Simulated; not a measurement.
# Run report: Ta₄N₅, elastic-constant calculation (part 1 of 2)

Ta₄N₅ (I4/m, 9 atoms in the cell), computed with DFT PBEsol, scalar-relativistic, plane waves, PAW, no spin polarisation.

The structure derives from a Materials Project entry. It belongs to a series of runs on one base structure; here: elastic constants, atoms clamped. Figures and captions count atoms from 1; the log counts them from 0 in places.

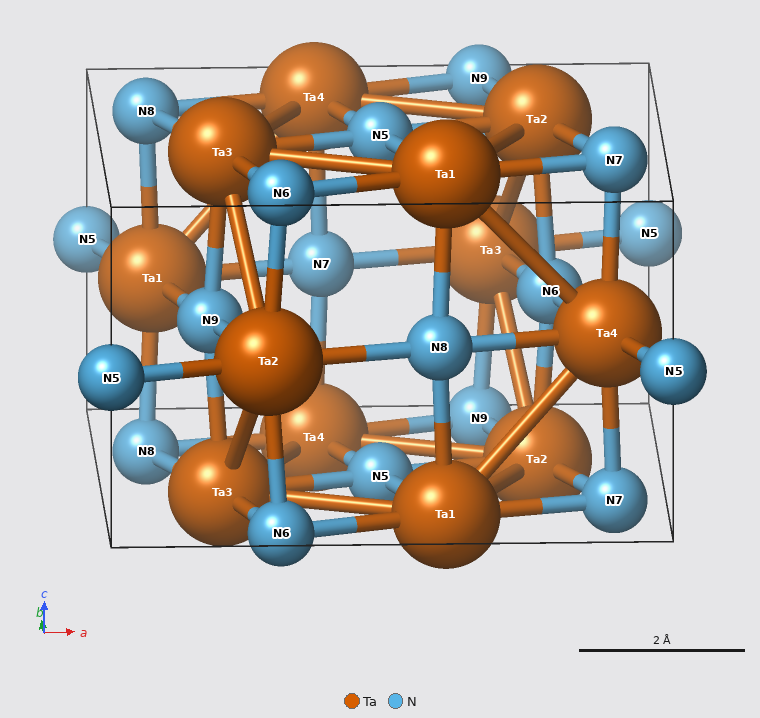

Fig. 1: The structure (ball-and-stick view of the cell 2 times as large as that of the calculation, set on its symmetry axes, seen at an oblique angle; atoms are numbered from 1 in the order of the input). An atom can appear more than once, as a periodic image.

Results in brief

| quantity | value |
| --- | --- |
| outcome | converged |
| space group (tolerance 0.01 Å) | I4/m (87) |
| electrons treated | 77 |
| free energy | −41129.7674 eV |
| Fermi energy | 18.255 eV |
| gap on the k-point mesh | none (metallic) |
| pressure | 0.00 GPa |
| bulk modulus (Hill) | 337.1 GPa |
| shear modulus (Hill) | 200.8 GPa |
| largest force (length of the vector) | 0.001 eV/Å |
| elastic stability | stable |
| hardware | 4 threads of Intel Xeon @ 2.50GHz (Skylake/Cascade Lake), 189 GiB of memory available, shared host |
| wall time | 7.4 min (CPU time 28 min) |
| peak memory | 2 GiB |

Notes

Results are sensitive to the k-point mesh. Spin–orbit coupling is left out, which matters for Ta. The cell holds an odd number of electrons but the run has no spin polarisation.

Input
```yaml
crystal:
  lattice:
    - [-3.4125865017, 3.4125865017, 2.1281065096]
    - [3.4125865017, -3.4125865017, 2.1281065096]
    - [3.4125865017, 3.4125865017, -2.1281065096]
  atoms:
    - { symbol: Ta, position: [0.7845897455, 0.6048378001, 0.3894275457] }
    - { symbol: Ta, position: [0.3951621999, 0.7845897455, 0.1797519454] }
    - { symbol: Ta, position: [0.6048378001, 0.2154102545, 0.8202480546] }
    - { symbol: Ta, position: [0.2154102545, 0.3951621999, 0.6105724543] }
    - { symbol: "N", position: [0.5, 0.5, 0.0] }
    - { symbol: "N", position: [0.9080820589, 0.3061156909, 0.2141977498] }
    - { symbol: "N", position: [0.6938843091, 0.9080820589, 0.601966368] }
    - { symbol: "N", position: [0.3061156909, 0.0919179411, 0.398033632] }
    - { symbol: "N", position: [0.0919179411, 0.6938843091, 0.7858022502] }
basis:
  ecutwfc: 420
kpoints:
  mp_grid: { grid: [10, 10, 10] }
hamiltonian:
  xc: pbesol
scf:
  occupations: { method: fermi_dirac, width: 0.15 }
output:
  forces: true
  stress: true
  eigenvalues: true
elastic:
  mode: clamped_ion
  amplitude: 0.005
  stencil: two_point
```

Run as:
```bash
dft run input.yaml --threads 4 --pin off --max-ram 12288MiB --backend cpu --events-out ev --progress --plain --runs-dir out
```

The program's output
```
band count auto-derived: 51 (N_el = 77.0; filled up to band 39; 48 by the electrons, moments and atoms)
Engine: dft, x86_64-unknown-linux-gnu
Pseudopotentials: kind: paw
Pseudopotential: Ta, paw, valence charge 13, recommended cutoff 420 eV (normal), Ta.paw
Pseudopotential: N, paw, valence charge 5, recommended cutoff 420 eV (normal), N.paw
Functional definition: PBEsol
  exchange = pbesol_x
  correlation = pbesol_c
Crystal: 9 atoms, lattice volume = 99.134 Å³
Basis set: ecut = 420 eV, 1955 PW (Γ), exchange–correlation on 72×72×72 points (8 copies of the dense FFT grid, shifted against one another)
Bands: 51, of which v1, the nominal top of the filled ones, is band 39 counted from 1 (38 counted from 0)
Symmetry: 8 space group operations
Space group: I4/m (ITA 87), of the structure as read, at distance tolerance 4.6e-5 Å
k-points: 144 of 1000
Non-local potential: Ta, projectors of the file, l = 0: 3, l = 1: 2, l = 2: 2, l = 3: 1
Non-local potential: N, projectors of the file, l = 0: 2, l = 1: 2, l = 2: 1
PAW form: soft (Blöchl's): semilocal exchange-correlation on the pseudo side does not see the compensation charge
PAW frozen core: Ta, regenerated for the run's functional, and the local potential with it (the file was generated under x = pbe(κ = 0.804, μ = 0.2195149727645171), c = pbe(β = 0.06672455060314922))
PAW frozen core: N, regenerated for the run's functional, and the local potential with it (the file was generated under x = pbe(κ = 0.804, μ = 0.2195149727645171), c = pbe(β = 0.06672455060314922))
PAW one-centre angular grid: Ta, 590 points (default); XC on 64 Gauss nodes
PAW one-centre angular grid: N, 110 points (default); XC on 64 Gauss nodes
Initial density: superposition of atomic densities (neutral atoms: chi_scale 0, normalization atom), corrected by the library's trained network
Initial wavefunctions: pseudopotential atomic-orbital guess
Functional: x = pbesol(κ = 0.804, μ = 0.12345679012345678), c = pbesol(β = 0.046)
SCF iter   1: F=—  HF=-41129.821449 eV  |F-HF|=—  |Δ(HF+E_count)|=         —  Δρ=1.58e-2  dr2=2.45e-1  ethr=1.77e-3  ⟨swp⟩=6.1  Hψ=29498  notcnv=0
preconditioner: auto → LDOS  [metal: Δε(μ)=0.015 eV  Ē_g=10.227 eV  σ=0.150 eV  W_gap=0.03  n_scr=36 (ndim 8)  ℏωp=25.0 eV  f_vac=0.017  D(μ)=1.70/eV (n_scr^D=12)  β→1.0]
SCF iter   2: F=—  HF=-41129.880281 eV  |F-HF|=—  |Δ(HF+E_count)|=   5.88e-2  Δρ=2.08e-2  dr2=4.95e-1  ethr=3.19e-4  ⟨swp⟩=2.1  Hψ=13552  notcnv=0
SCF iter   3: F=—  HF=-41129.771804 eV  |F-HF|=—  |Δ(HF+E_count)|=   1.08e-1  Δρ=4.37e-3  dr2=1.96e-2  ethr=3.19e-4  ⟨swp⟩=2.0  Hψ=12041  notcnv=0
SCF iter   4: F=—  HF=-41129.767330 eV  |F-HF|=—  |Δ(HF+E_count)|=   4.47e-3  Δρ=5.69e-4  dr2=2.00e-4  ethr=2.54e-5  ⟨swp⟩=2.0  Hψ=10727  notcnv=0
SCF iter   5: F=—  HF=-41129.767388 eV  |F-HF|=—  |Δ(HF+E_count)|=   5.80e-5  Δρ=7.88e-5  dr2=5.47e-6  ethr=2.60e-7  ⟨swp⟩=2.0  Hψ=10860  notcnv=0
SCF iter   6: F=—  HF=-41129.767386 eV  |F-HF|=—  |Δ(HF+E_count)|=   1.93e-6  Δρ=2.16e-5  dr2=6.05e-7  ethr=7.11e-9  ⟨swp⟩=2.7  Hψ=14672  notcnv=0
SCF iter   7: F=—  HF=-41129.767386 eV  |F-HF|=—  |Δ(HF+E_count)|=   1.10e-7  Δρ=5.56e-6  dr2=2.68e-8  ethr=7.86e-10  ⟨swp⟩=2.4  Hψ=12953  notcnv=0
SCF iter   8: F=—  HF=-41129.767386 eV  |F-HF|=—  |Δ(HF+E_count)|=   2.98e-8  Δρ=1.32e-6  dr2=1.54e-9  ethr=3.48e-11  ⟨swp⟩=2.2  Hψ=11801  notcnv=0
SCF iter   9: F=—  HF=-41129.767386 eV  |F-HF|=—  |Δ(HF+E_count)|=   2.32e-9  Δρ=2.62e-7  dr2=4.82e-11  ethr=2.00e-12  ⟨swp⟩=2.1  Hψ=11215  notcnv=0
SCF iter  10: F=—  HF=-41129.767386 eV  |F-HF|=—  |Δ(HF+E_count)|=  7.28e-11  Δρ=4.86e-8  dr2=1.34e-12  ethr=6.26e-14 (applied; sched 1.00e-12)  ⟨swp⟩=2.2  Hψ=13512  notcnv=0
SCF iter  11: F=-41129.767386 eV  HF=-41129.767386 eV  |F-HF|=2.18e-11  |Δ(HF+E_count)|=    0.00e0  Δρ=9.46e-9  dr2=5.82e-14  ethr=1.00e-12  ⟨swp⟩=5.9  Hψ=29478  notcnv=0
SCF 1 converged in 11 iterations: F = -41129.767386 eV  dr2 = 5.82e-14
  greatest PAW one-centre occupation: 1.000 electrons in one spin orbital (limit 2), on the Ta atom at site 3 (counted from 0), in its partial waves of l = 0
Crystal: 9 atoms, lattice volume = 98.638 Å³
Basis set: ecut = 420 eV, 1939 PW (Γ), exchange–correlation on 72×72×72 points (8 copies of the dense FFT grid, shifted against one another)
Symmetry: 4 space group operations
k-points: 282 of 1000
Initial density: handed on by an earlier stage of this run
Initial wavefunctions: those handed on with the density
iter 1 solved again at ethr=1.88e-6 eV; its pass at ethr=3.10e-3 eV (dr2=1.45e-3 eV) is discarded
SCF iter   1: F=—  HF=-41129.762385 eV  |F-HF|=—  |Δ(HF+E_count)|=         —  Δρ=1.39e-3  dr2=1.58e-3  ethr=1.88e-6  ⟨swp⟩=3.2  Hψ=69372  notcnv=0
preconditioner: auto → LDOS  [metal: Δε(μ)=0.005 eV  Ē_g=10.350 eV  σ=0.150 eV  W_gap=0.01  n_scr=36 (ndim 8)  ℏωp=25.1 eV  f_vac=0.015  D(μ)=1.70/eV (n_scr^D=12)  β→1.0]
SCF iter   2: F=—  HF=-41129.762266 eV  |F-HF|=—  |Δ(HF+E_count)|=   1.18e-4  Δρ=1.25e-3  dr2=1.68e-3  ethr=1.88e-6  ⟨swp⟩=3.0  Hψ=31868  notcnv=0
SCF iter   3: F=—  HF=-41129.761892 eV  |F-HF|=—  |Δ(HF+E_count)|=   3.75e-4  Δρ=3.96e-4  dr2=2.00e-4  ethr=1.88e-6  ⟨swp⟩=2.0  Hψ=20563  notcnv=0
SCF iter   4: F=—  HF=-41129.761852 eV  |F-HF|=—  |Δ(HF+E_count)|=   3.92e-5  Δρ=4.69e-5  dr2=2.39e-6  ethr=2.59e-7  ⟨swp⟩=2.0  Hψ=19623  notcnv=0
SCF iter   5: F=—  HF=-41129.761851 eV  |F-HF|=—  |Δ(HF+E_count)|=   1.61e-6  Δρ=1.15e-5  dr2=7.77e-8  ethr=3.11e-9  ⟨swp⟩=2.0  Hψ=20790  notcnv=0
SCF iter   6: F=—  HF=-41129.761851 eV  |F-HF|=—  |Δ(HF+E_count)|=   3.53e-8  Δρ=2.28e-6  dr2=3.78e-9  ethr=1.01e-10  ⟨swp⟩=2.0  Hψ=20383  notcnv=0
SCF iter   7: F=—  HF=-41129.761851 eV  |F-HF|=—  |Δ(HF+E_count)|=   1.60e-9  Δρ=5.77e-7  dr2=2.97e-10  ethr=4.91e-12  ⟨swp⟩=2.5  Hψ=25781  notcnv=0
SCF iter   8: F=—  HF=-41129.761851 eV  |F-HF|=—  |Δ(HF+E_count)|=  2.18e-11  Δρ=1.40e-7  dr2=1.30e-11  ethr=3.85e-13 (applied; sched 1.00e-12)  ⟨swp⟩=2.3  Hψ=24150  notcnv=0
SCF iter   9: F=—  HF=-41129.761851 eV  |F-HF|=—  |Δ(HF+E_count)|=  7.28e-12  Δρ=3.29e-8  dr2=5.67e-13  ethr=1.68e-14 (applied; sched 1.00e-12)  ⟨swp⟩=2.7  Hψ=26698  notcnv=0
SCF iter  10: F=-41129.761851 eV  HF=-41129.761851 eV  |F-HF|=7.28e-12  |Δ(HF+E_count)|=  1.46e-11  Δρ=7.64e-9  dr2=4.72e-14  ethr=1.00e-12  ⟨swp⟩=5.0  Hψ=52262  notcnv=0
SCF 2 converged in 10 iterations: F = -41129.761851 eV  dr2 = 4.72e-14
  greatest PAW one-centre occupation: 1.000 electrons in one spin orbital (limit 2), on the Ta atom at site 2 (counted from 0), in its partial waves of l = 0
Crystal: 9 atoms, lattice volume = 99.629 Å³
iter 1 solved again at ethr=1.67e-9 eV; its pass at ethr=3.10e-3 eV (dr2=1.29e-6 eV) is discarded
SCF iter   1: F=—  HF=-41129.762007 eV  |F-HF|=—  |Δ(HF+E_count)|=         —  Δρ=1.37e-4  dr2=1.35e-6  ethr=1.67e-9  ⟨swp⟩=3.1  Hψ=70514  notcnv=0
preconditioner: auto → LDOS  [metal: Δε(μ)=0.012 eV  Ē_g=10.263 eV  σ=0.150 eV  W_gap=0.02  n_scr=36 (ndim 8)  ℏωp=25.0 eV  f_vac=0.016  D(μ)=1.71/eV (n_scr^D=12)  β→1.0]
SCF iter   2: F=—  HF=-41129.762053 eV  |F-HF|=—  |Δ(HF+E_count)|=   4.58e-5  Δρ=3.88e-5  dr2=1.74e-6  ethr=1.67e-9  ⟨swp⟩=2.3  Hψ=21012  notcnv=0
SCF iter   3: F=—  HF=-41129.762052 eV  |F-HF|=—  |Δ(HF+E_count)|=   2.99e-7  Δρ=1.88e-5  dr2=4.55e-7  ethr=1.67e-9  ⟨swp⟩=2.2  Hψ=20698  notcnv=0
SCF iter   4: F=—  HF=-41129.762052 eV  |F-HF|=—  |Δ(HF+E_count)|=   8.98e-8  Δρ=3.84e-6  dr2=1.75e-8  ethr=5.90e-10  ⟨swp⟩=2.0  Hψ=19163  notcnv=0
SCF iter   5: F=—  HF=-41129.762052 eV  |F-HF|=—  |Δ(HF+E_count)|=   4.19e-9  Δρ=5.94e-7  dr2=2.90e-10  ethr=2.27e-11  ⟨swp⟩=2.0  Hψ=20029  notcnv=0
SCF iter   6: F=—  HF=-41129.762052 eV  |F-HF|=—  |Δ(HF+E_count)|=  1.67e-10  Δρ=7.03e-8  dr2=3.57e-12  ethr=3.76e-13 (applied; sched 1.00e-12)  ⟨swp⟩=2.0  Hψ=21152  notcnv=0
SCF iter   7: F=—  HF=-41129.762052 eV  |F-HF|=—  |Δ(HF+E_count)|=    0.00e0  Δρ=2.10e-8  dr2=3.93e-13  ethr=4.64e-15 (applied; sched 1.00e-12)  ⟨swp⟩=2.4  Hψ=26403  notcnv=0
SCF iter   8: F=-41129.762052 eV  HF=-41129.762052 eV  |F-HF|=0.00e0  |Δ(HF+E_count)|=  1.46e-11  Δρ=5.33e-9  dr2=3.23e-14  ethr=1.00e-12  ⟨swp⟩=5.0  Hψ=50870  notcnv=0
SCF 3 converged in 8 iterations: F = -41129.762052 eV  dr2 = 3.23e-14
iter 1 solved again at ethr=2.22e-6 eV; its pass at ethr=3.10e-3 eV (dr2=1.71e-3 eV) is discarded
SCF iter   1: F=—  HF=-41129.761738 eV  |F-HF|=—  |Δ(HF+E_count)|=         —  Δρ=1.57e-3  dr2=1.86e-3  ethr=2.22e-6  ⟨swp⟩=2.3  Hψ=33980  notcnv=0
preconditioner: auto → LDOS  [metal: Δε(μ)=0.024 eV  Ē_g=10.347 eV  σ=0.150 eV  W_gap=0.04  n_scr=36 (ndim 8)  ℏωp=25.1 eV  f_vac=0.015  D(μ)=1.68/eV (n_scr^D=12)  β→1.0]
SCF iter   2: F=—  HF=-41129.761378 eV  |F-HF|=—  |Δ(HF+E_count)|=   3.59e-4  Δρ=1.08e-3  dr2=1.10e-3  ethr=2.22e-6  ⟨swp⟩=2.1  Hψ=11349  notcnv=0
SCF iter   3: F=—  HF=-41129.761109 eV  |F-HF|=—  |Δ(HF+E_count)|=   2.70e-4  Δρ=2.45e-4  dr2=6.52e-5  ethr=1.42e-6  ⟨swp⟩=2.0  Hψ=10593  notcnv=0
SCF iter   4: F=—  HF=-41129.761093 eV  |F-HF|=—  |Δ(HF+E_count)|=   1.60e-5  Δρ=6.48e-5  dr2=5.02e-6  ethr=8.46e-8  ⟨swp⟩=2.0  Hψ=10273  notcnv=0
SCF iter   5: F=—  HF=-41129.761096 eV  |F-HF|=—  |Δ(HF+E_count)|=   2.91e-6  Δρ=1.18e-5  dr2=5.85e-8  ethr=6.52e-9  ⟨swp⟩=2.0  Hψ=10275  notcnv=0
SCF iter   6: F=—  HF=-41129.761096 eV  |F-HF|=—  |Δ(HF+E_count)|=   3.87e-8  Δρ=2.67e-6  dr2=5.92e-9  ethr=7.60e-11  ⟨swp⟩=2.1  Hψ=11236  notcnv=0
SCF iter   7: F=—  HF=-41129.761096 eV  |F-HF|=—  |Δ(HF+E_count)|=  5.97e-10  Δρ=6.86e-7  dr2=3.00e-10  ethr=7.68e-12  ⟨swp⟩=2.9  Hψ=13829  notcnv=0
SCF iter   8: F=—  HF=-41129.761096 eV  |F-HF|=—  |Δ(HF+E_count)|=  5.82e-11  Δρ=1.50e-7  dr2=1.21e-11  ethr=3.89e-13 (applied; sched 1.00e-12)  ⟨swp⟩=2.2  Hψ=12483  notcnv=0
SCF iter   9: F=—  HF=-41129.761096 eV  |F-HF|=—  |Δ(HF+E_count)|=  7.28e-12  Δρ=3.56e-8  dr2=5.22e-13  ethr=1.58e-14 (applied; sched 1.00e-12)  ⟨swp⟩=2.7  Hψ=13054  notcnv=0
SCF iter  10: F=-41129.761096 eV  HF=-41129.761096 eV  |F-HF|=0.00e0  |Δ(HF+E_count)|=  1.46e-11  Δρ=6.19e-9  dr2=2.21e-14  ethr=1.00e-12  ⟨swp⟩=5.0  Hψ=24582  notcnv=0
SCF 4 converged in 10 iterations: F = -41129.761096 eV  dr2 = 2.21e-14
Basis set: ecut = 420 eV, 1971 PW (Γ), exchange–correlation on 72×72×72 points (8 copies of the dense FFT grid, shifted against one another)
iter 1 solved again at ethr=2.25e-9 eV; its pass at ethr=3.10e-3 eV (dr2=1.73e-6 eV) is discarded
SCF iter   1: F=—  HF=-41129.761386 eV  |F-HF|=—  |Δ(HF+E_count)|=         —  Δρ=1.46e-4  dr2=1.72e-6  ethr=2.25e-9  ⟨swp⟩=3.0  Hψ=35556  notcnv=0
preconditioner: auto → LDOS  [metal: Δε(μ)=0.011 eV  Ē_g=10.267 eV  σ=0.150 eV  W_gap=0.02  n_scr=36 (ndim 8)  ℏωp=25.0 eV  f_vac=0.016  D(μ)=1.73/eV (n_scr^D=12)  β→1.0]
SCF iter   2: F=—  HF=-41129.761429 eV  |F-HF|=—  |Δ(HF+E_count)|=   4.26e-5  Δρ=3.37e-5  dr2=1.14e-6  ethr=2.23e-9  ⟨swp⟩=2.0  Hψ=10628  notcnv=0
SCF iter   3: F=—  HF=-41129.761428 eV  |F-HF|=—  |Δ(HF+E_count)|=   4.64e-7  Δρ=1.28e-5  dr2=8.44e-8  ethr=1.48e-9  ⟨swp⟩=2.0  Hψ=10592  notcnv=0
SCF iter   4: F=—  HF=-41129.761428 eV  |F-HF|=—  |Δ(HF+E_count)|=   1.75e-7  Δρ=4.35e-6  dr2=1.32e-8  ethr=1.10e-10  ⟨swp⟩=2.0  Hψ=10335  notcnv=0
SCF iter   5: F=—  HF=-41129.761428 eV  |F-HF|=—  |Δ(HF+E_count)|=   1.25e-8  Δρ=1.08e-6  dr2=1.14e-10  ethr=1.71e-11  ⟨swp⟩=2.0  Hψ=10000  notcnv=0
SCF iter   6: F=—  HF=-41129.761428 eV  |F-HF|=—  |Δ(HF+E_count)|=   2.34e-9  Δρ=1.39e-7  dr2=4.33e-12  ethr=1.48e-13 (applied; sched 1.00e-12)  ⟨swp⟩=2.0  Hψ=10841  notcnv=0
SCF iter   7: F=—  HF=-41129.761428 eV  |F-HF|=—  |Δ(HF+E_count)|=  3.64e-11  Δρ=1.99e-8  dr2=2.53e-13  ethr=5.62e-15 (applied; sched 1.00e-12)  ⟨swp⟩=2.8  Hψ=13825  notcnv=0
SCF iter   8: F=-41129.761428 eV  HF=-41129.761428 eV  |F-HF|=0.00e0  |Δ(HF+E_count)|=  1.46e-11  Δρ=4.61e-9  dr2=1.67e-14  ethr=1.00e-12  ⟨swp⟩=5.0  Hψ=23805  notcnv=0
SCF 5 converged in 8 iterations: F = -41129.761428 eV  dr2 = 1.67e-14
Crystal: 9 atoms, lattice volume = 99.133 Å³
Symmetry: 2 space group operations
k-points: 504 of 1000
iter 1 solved again at ethr=1.55e-7 eV; its pass at ethr=3.10e-3 eV (dr2=1.19e-4 eV) is discarded
SCF iter   1: F=—  HF=-41129.766305 eV  |F-HF|=—  |Δ(HF+E_count)|=         —  Δρ=3.58e-4  dr2=1.33e-4  ethr=1.55e-7  ⟨swp⟩=3.1  Hψ=132501  notcnv=0
preconditioner: auto → LDOS  [metal: Δε(μ)=0.009 eV  Ē_g=10.306 eV  σ=0.150 eV  W_gap=0.02  n_scr=36 (ndim 8)  ℏωp=25.0 eV  f_vac=0.015  D(μ)=1.70/eV (n_scr^D=12)  β→1.0]
SCF iter   2: F=—  HF=-41129.766293 eV  |F-HF|=—  |Δ(HF+E_count)|=   1.21e-5  Δρ=1.71e-4  dr2=5.04e-5  ethr=1.55e-7  ⟨swp⟩=2.0  Hψ=43371  notcnv=0
SCF iter   3: F=—  HF=-41129.766272 eV  |F-HF|=—  |Δ(HF+E_count)|=   2.09e-5  Δρ=3.34e-5  dr2=1.53e-6  ethr=6.54e-8  ⟨swp⟩=2.0  Hψ=41754  notcnv=0
SCF iter   4: F=—  HF=-41129.766270 eV  |F-HF|=—  |Δ(HF+E_count)|=   2.14e-6  Δρ=6.61e-6  dr2=1.73e-8  ethr=1.98e-9  ⟨swp⟩=2.0  Hψ=43277  notcnv=0
SCF iter   5: F=—  HF=-41129.766270 eV  |F-HF|=—  |Δ(HF+E_count)|=   1.15e-8  Δρ=1.18e-6  dr2=1.23e-9  ethr=2.25e-11  ⟨swp⟩=2.1  Hψ=35829  notcnv=0
SCF iter   6: F=—  HF=-41129.766270 eV  |F-HF|=—  |Δ(HF+E_count)|=  2.04e-10  Δρ=8.35e-7  dr2=8.49e-10  ethr=1.60e-12  ⟨swp⟩=2.3  Hψ=39323  notcnv=0
SCF iter   7: F=—  HF=-41129.766270 eV  |F-HF|=—  |Δ(HF+E_count)|=  1.16e-10  Δρ=3.45e-7  dr2=1.45e-10  ethr=1.10e-12  ⟨swp⟩=2.1  Hψ=31591  notcnv=0
SCF iter   8: F=—  HF=-41129.766270 eV  |F-HF|=—  |Δ(HF+E_count)|=    0.00e0  Δρ=8.30e-8  dr2=7.55e-12  ethr=1.89e-13 (applied; sched 1.00e-12)  ⟨swp⟩=2.2  Hψ=35579  notcnv=0
SCF iter   9: F=-41129.766270 eV  HF=-41129.766270 eV  |F-HF|=1.46e-11  |Δ(HF+E_count)|=  1.46e-11  Δρ=9.78e-9  dr2=9.54e-14  ethr=1.00e-12  ⟨swp⟩=3.8  Hψ=112526  notcnv=0
SCF 6 converged in 9 iterations: F = -41129.766270 eV  dr2 = 9.54e-14
iter 1 solved again at ethr=3.57e-10 eV; its pass at ethr=3.10e-3 eV (dr2=2.75e-7 eV) is discarded
```
